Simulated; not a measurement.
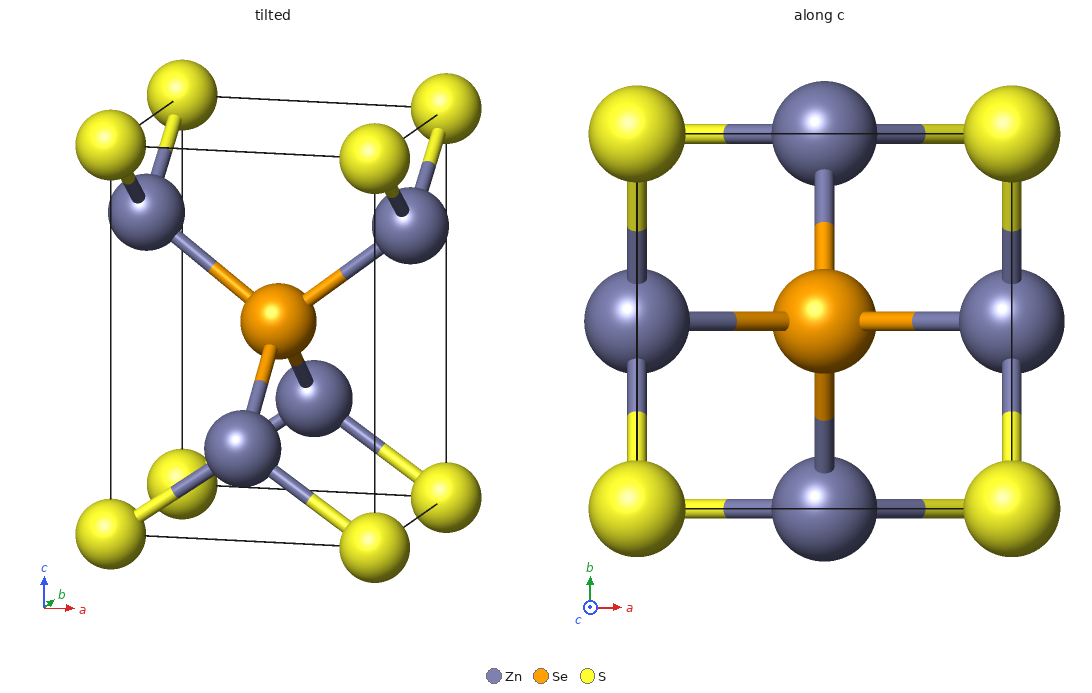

This ball-and-stick model is shown slightly off an axis and along the c axis. Lines trace the edges of the conventional unit cell. Cell: a = 3.812 Å, b = 3.812 Å, c = 5.522 Å, α = 90.00°, β = 90.00°, γ = 90.00°.

Characterise what is shown.

- The solid is Zn2SeS.
- Space group P-4m2 (No. 115), lattice primitive tetragonal.
- In the cell are 2 Zn, 1 Se, 1 S, which makes 1 formula unit.
- The coordination shell of Zn holds two Se and two S in a tetrahedral arrangement (about 2.4 Å to Se, 2.3 Å to S). Each Se atom is coordinated by four Zn in a tetrahedral arrangement at about 2.4 Å. S is linked to four Zn in a tetrahedral arrangement at about 2.3 Å.
- The bonds build a three-dimensional framework.

Provenance: a structure listed in the Materials Project. The cell was then strained or its atoms displaced on purpose. A calculation with the program used it as input.

The LDA single point behind this (4 atoms in its input) took 6.5 s of wall time on one thread (processor not recorded). The program was a development build.
